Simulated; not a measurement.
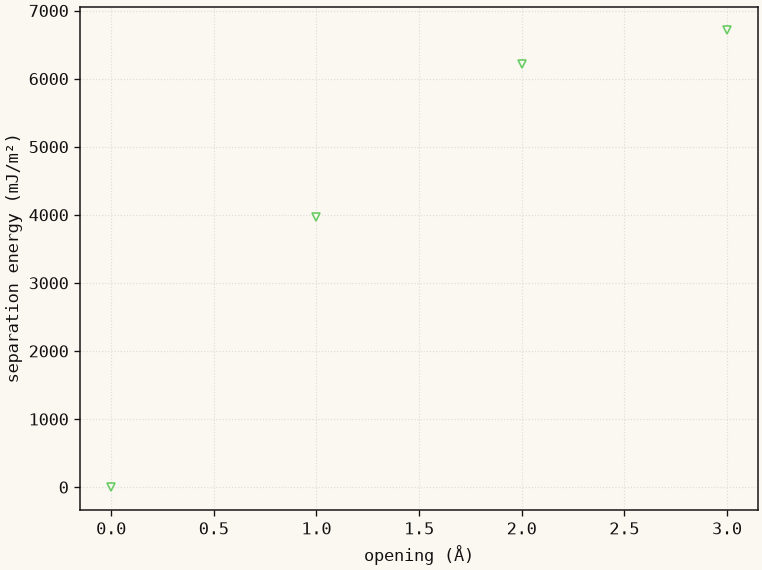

Plotted: separation energy against opening for WC, space group Fm-3m (No. 225).

The given structure:
```yaml
crystal:
  lattice:
    - [2.19001, -2.19001, 0.00000]
    - [2.19001, 0.00000, -2.19001]
    - [8.76004, 8.76004, 8.76004]
  atoms:
    - { symbol: W, position: [0.33333, 0.33333, 0.20833] }
    - { symbol: W, position: [0.66667, 0.66667, 0.04167] }
    - { symbol: W, position: [0.00000, 0.00000, 0.37500] }
    - { symbol: W, position: [0.33333, 0.33333, 0.70833] }
    - { symbol: W, position: [0.66667, 0.66667, 0.54167] }
    - { symbol: W, position: [0.00000, 0.00000, 0.87500] }
    - { symbol: C, position: [0.66667, 0.66667, 0.29167] }
    - { symbol: C, position: [0.00000, 0.00000, 0.12500] }
    - { symbol: C, position: [0.33333, 0.33333, 0.45833] }
    - { symbol: C, position: [0.66667, 0.66667, 0.79167] }
    - { symbol: C, position: [0.00000, 0.00000, 0.62500] }
    - { symbol: C, position: [0.33333, 0.33333, 0.95833] }
```

Computed with an electronic-structure code: rigid opening of a crystal across a plane by lengthening cell vector c along the normal, one cut a cell, unrelaxed, by plane-wave density functional theory with PAW datasets, free energies less that of the undisturbed cell; scalar-relativistic. Level: PBE, no spin polarisation.

wave cutoff 420 eV; k mesh 22×22×4; occupations Gaussian; smearing width 0.15 eV; k shift (0, 0, 0) (mesh steps); start relaxed; height of the cut 0 (fraction of cell vector c).

The point at opening 0.5 Å is left out of the plot. What does the calculation give there?

```
opening (Å)  separation energy (mJ/m²)
        0.5                     1620.2
```

Timing: 5 of the runs behind this (PBE single point; inputs of 12 atoms) needed 57 s to 1.7 min of wall time each (median 87 s), on 2 threads of Arm Neoverse V1. Launch command: `dft run input.yaml --threads 2 --pin off --max-ram 5120MiB --backend cpu --events-out ev --progress --plain --runs-dir out`. The hosts were shared with other jobs. The program was a development build.
